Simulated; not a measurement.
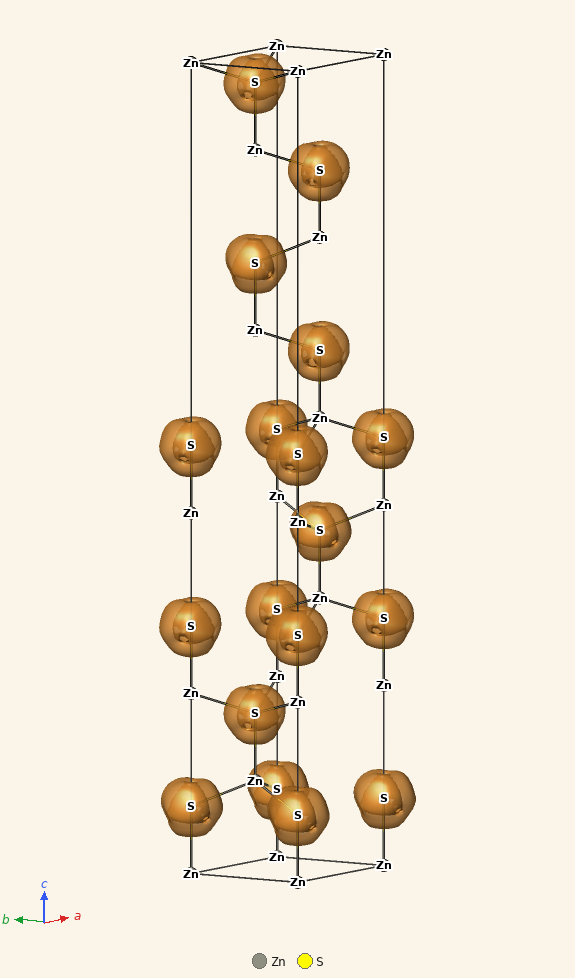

The picture shows: ZnS. Isosurface of the ELF at 0.8 (orange), seen at an oblique angle. Core shells and regions of very low density are left out. Sticks mark near contacts.

Space group R3m; a cell that goes back to a database of computed crystals (as listed there, or changed since), not necessarily the ambient phase.

These are results of an electronic-structure code, DFT r2SCAN, scalar-relativistic, plane waves, PAW, not measurements.

> Describe the localisation domains.

The ELF exceeds this value in nine regions wrapped around S (the valence shell of each), counted in one cell of 18 atoms. Regions shared between cells count once.

Values along some short contacts:
Zn–S (2.33 Å): the ELF peaks at about 0.90 in the valence shell of S, 0.8 Å from its nucleus, and is about 0.60 at the midpoint.

> Does the calculation give a band gap?

It is gapped, with a Kohn–Sham gap of 2.8 eV at the computed k-points, an upper bound to the gap of this method.

A run of the r2SCAN cell relaxation behind this (6 atoms in its input) took 1.8 min of wall time on one thread of Arm Neoverse V1, with a peak memory of 0.65 GiB. The host was shared with other jobs. The program was a development build.
